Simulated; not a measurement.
# TaS2 (P-3m1): phonon calculation by linear response from a Python script

What are the phonon frequencies of TaS2 (P-3m1)? Aim: a phonon calculation by linear response, for TaS2 (P-3m1), run from a script.

Computed with an electronic-structure code, driven from Python. Level of theory: DFT LDA, plane waves, PAW.

### 1 Starting point

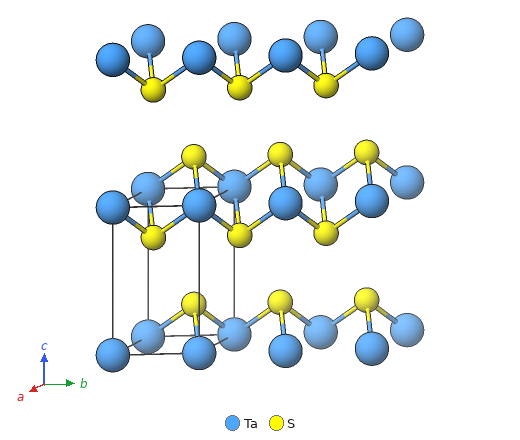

The starting structure, viewed slightly off an axis; tantalum blue, sulfur yellow. 1×3×2 cells are drawn. Atoms on cell faces are repeated.

The script holds or builds the structure itself.

### 2 The script

Input file tas2_dfpt.py:

```python
"""Zone-centre and zone-boundary phonons of TaS2 by linear response."""

from dataclasses import dataclass
from pathlib import Path

import dft
import numpy as np


@dataclass(frozen=True)
class Settings:
    functional: str = "lda"
    filling: str = "fermi_dirac"
    smearing_width: float = 0.1
    mesh: tuple[int, ...] = (12, 12, 6)


settings = Settings()


def main() -> None:
    lattice = dft.Lattice.of(
        (3.35, 0.0, 0.0),
        (-1.675, 2.901185, 0.0),
        (0.0, 0.0, 5.86),
    )
    sites = [
        ("Ta", (0.0, 0.0, 0.0)),
        ("S", (1 / 3, 2 / 3, 0.25)),
        ("S", (2 / 3, 1 / 3, 0.75)),
    ]
    cell = dft.Crystal(lattice=lattice)
    for symbol, position in sites:
        cell = cell.atom(symbol, position)

    calc = (
        cell.calculation()
        .functional(settings.functional)
        .pseudopotentials("paw")
        .occupations(settings.filling, width=settings.smearing_width)
        .kpoints(*settings.mesh)
        .phonons("dfpt", points=[(0, 0, 0), (0.5, 0, 0.5), (0, 0, 0.5)])
    )
    result = calc.run(threads=1, pin="off", runs_dir="runs")
    ph = result.phonons

    for q in ph.qpoints:
        print("q =", np.round(q.q_frac, 3), "1/cm:", " ".join(f"{w:.1f}" for w in q.omega_inv_cm))


if __name__ == "__main__":
    main()
```

### 3 The calls as engine input

The package turns the script's settings into the engine's input:

```yaml
crystal:
  lattice:
    - [3.35, 0.0, 0.0]
    - [-1.675, 2.901185, 0.0]
    - [0.0, 0.0, 5.86]
  atoms:
    - { symbol: Ta, position: [0.0, 0.0, 0.0] }
    - { symbol: S, position: [0.3333333333333333, 0.6666666666666666, 0.25] }
    - { symbol: S, position: [0.6666666666666666, 0.3333333333333333, 0.75] }
kpoints:
  mp_grid:
    grid: [12, 12, 6]
hamiltonian:
  xc: lda
  pseudopotentials:
    kind: paw
scf:
  occupations:
    method: fermi_dirac
    width: 0.1
phonons:
  method: dfpt
  qpoints:
    - [0.0, 0.0, 0.0]
    - [0.5, 0.0, 0.5]
    - [0.0, 0.0, 0.5]
```

### 4 Launch

Started as:

```sh
$ python tas2_dfpt.py
```

Output:

```text
DeckWarning: basis.ecutwfc = 420 eV, auto-derived from the records' recommended cutoffs: set by Ta (normal level)
RunWarning: eigensolver did not converge (k=58): 1 band(s) unlocked after 20 sweeps at ethr=1.00e-12 eV (lowest unlocked band 16, counted from 0; max residual 3.61e-6 eV among the unlocked bands, 3.61e-6 eV over every band); it also stands for any lines of this kind, at other spin channels or k-points, that are folded behind it: those get no warning and are in no list of notices (the docstring of `dft.RunWarning` has the rule; a callback given to `dft.Run.execute(on_event=...)` receives each)
q = [0. 0. 0.] 1/cm: -0.0 -0.0 0.0 232.3 232.3 283.5 283.5 374.9 378.8
q = [0.5 0.  0.5] 1/cm: 82.8 98.1 114.1 266.5 290.3 311.1 325.6 352.4 357.7
q = [0.  0.  0.5] 1/cm: 21.2 21.2 30.4 227.9 227.9 283.5 283.5 378.2 384.4
```

(Warnings from the package without file and line.)

It took 3.7 min on 1 thread of Intel Xeon Platinum 8259CL at 2.50GHz (Skylake/Cascade Lake), shared host; peak memory 1.2 GiB.

### 5 Size and end state of the run

From the engine's report, whether the script printed it or not:

```
             item         value
SCF cycles in all             9
  k-points solved           100
      plane waves          1135
            bands            17
valence electrons            25
 free energy (eV)  -11424.95794
 Fermi level (eV)        10.393
```

### 6 The modes

Frequencies in cm⁻¹ (negative: imaginary):

| q | frequencies |
| --- | --- |
| 0.000 0.000 0.000 | 0 0 0 232 232 284 284 375 379 |
| 0.500 0.000 0.500 | 83 98 114 266 290 311 326 352 358 |
| 0.000 0.000 0.500 | 21 21 30 228 228 284 284 378 384 |

### 7 Outcome

| quantity | value |
| --- | --- |
| free energy | -11424.9579 eV (-3808.3193 eV/atom) |
| gap on the mesh | none |
| highest frequency | 384 cm⁻¹ |
| imaginary modes at these points | none |

No mode at these points is imaginary. The highest lies at 384 cm⁻¹ (11.5 THz). Filled and empty levels meet on the mesh: no gap at this level. Reading the output:
- Spin is left out of this run.
- The cell isn't relaxed first, so the values belong to this volume.
- Spin-orbit coupling, which matters for elements this heavy, is left out.
- The structure is taken as given; imaginary modes can come from an unrelaxed or unstable start. Phonons of metals also depend on mesh and smearing.
